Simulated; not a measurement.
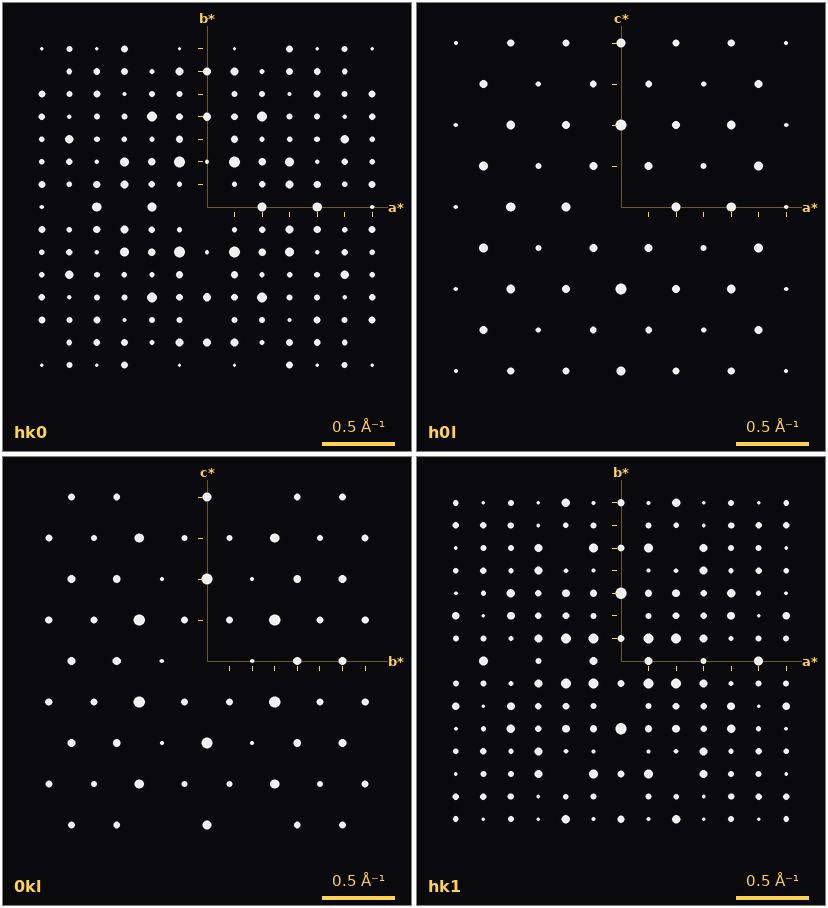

Simulated precession-type sections (X-rays; kinematic intensities, B = 0.5 Å²). The ticks mark integer indices of the conventional cell.

The compound is NiSb2. Structure: the input geometry of an electronic-structure calculation (not necessarily at equilibrium).

Q: What cell do the layers give?

A: a* = 0.193, b* = 0.158, c* = 0.287 Å⁻¹; the cell is orthorhombic with a = 5.18 Å, b = 6.32 Å, c = 3.48 Å.

Q: List the systematic absences.

A: Reflections are present only under these conditions. hkl: no condition; hk0: no condition; h0l: h + l = 2n; 0kl: k + l = 2n; h00: h = 2n; 0k0: k = 2n; 00l: l = 2n. The lattice is primitive (P). A few very weak reflections are below the display threshold.

Q: Which space groups fit?

A: The intensities have Laue symmetry mmm (the hk0 layer shows 2mm, hk1 shows 2mm). With these conditions the candidates are Pnn2 (No. 34), Pnnm (No. 58). Diffraction geometry alone does not choose among them; the structure has Pnnm.

Time and hardware: the calculation behind this (6 atoms in its input) took 27 s on 2 threads (processor not recorded). The program was a development build.
